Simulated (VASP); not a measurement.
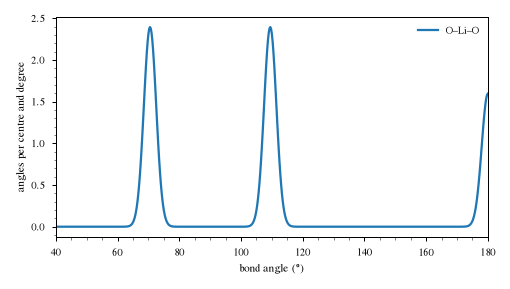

Bond-angle distributions computed from the structure of LiO; each angle is a Gaussian of σ = 2.0°. Bonds counted: Li–O up to 2.37 Å. It is based on a cell listed in the Materials Project, as set up for an electronic-structure calculation.

Question: Where do the angles cluster?

Answer: O–Li–O: 71° (12 per centre); 109° (12 per centre); 180° (4 per centre)

Question: What coordination geometry do the angles point to, counting the bonds named above alone?

Answer: Li has 8 O neighbours in a cubic arrangement.

The structure has space group Pm-3m (No. 221); other forms of this composition would give other results.

The PBE single point behind this (2 atoms in its input) took 3.7 s on one MPI rank of Intel Xeon 6975P-C (Granite Rapids). Command: `mpirun -np 1 vasp_std > vasp.out`. The host was shared with other jobs, which can slow a run.
